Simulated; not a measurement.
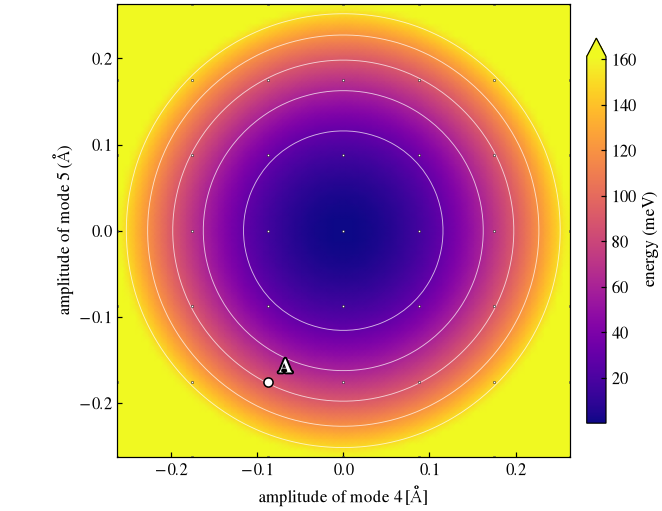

AlP (F-43m, No. 216; 4 atoms in the cell). 
- The energy is mapped over two normal modes frozen in (zone-centre modes of the 4-atom cell of this scan, which folds in the wave vector (0, 0, 1/2) of the primitive cell).
- The first coordinate is: amplitude of mode 4 (102 cm⁻¹), largest displacement; the second: amplitude of mode 5 (102 cm⁻¹), largest displacement.
- Nothing is relaxed (the cell and all other modes fixed).
- Grid: 7 × 7 points; 25 points were computed and 24 follow by symmetry.
- Points are written as (first, second).
- Energies: meV per cell, counted from the lowest grid point.
- Theory: DFT LDA, scalar-relativistic, plane waves, PAW. Settings: cutoff 420 eV, k-mesh 9×9×8 in the order of the run's cell vectors, gaussian smearing 0.05 eV, no spin polarisation.

In the figure: a smooth colour map with a few white contour lines, dots at the grid points, one colour for all values above the top of the scale, the point A. Between grid points the surface is interpolated.

Is A at rest? If not, where is it pushed?

Answer. A, at (−0.088 Å, −0.175 Å), is not a stationary point. The computed force is 420 meV for each Å towards larger values of the first coordinate and 850 meV for each Å towards larger values of the second coordinate.

PAW datasets: the set soft_1.

Run time: the run behind this (4 atoms in its input) needed 8.4 min of wall time on one thread of Intel Xeon 6975P-C (Granite Rapids). Launch command: `dft run input.yaml --threads 1 --pin off --max-ram 2048MiB --backend cpu --events-out ev --progress --plain --runs-dir out`. The host was shared, so the time is rough. The program was a development build.
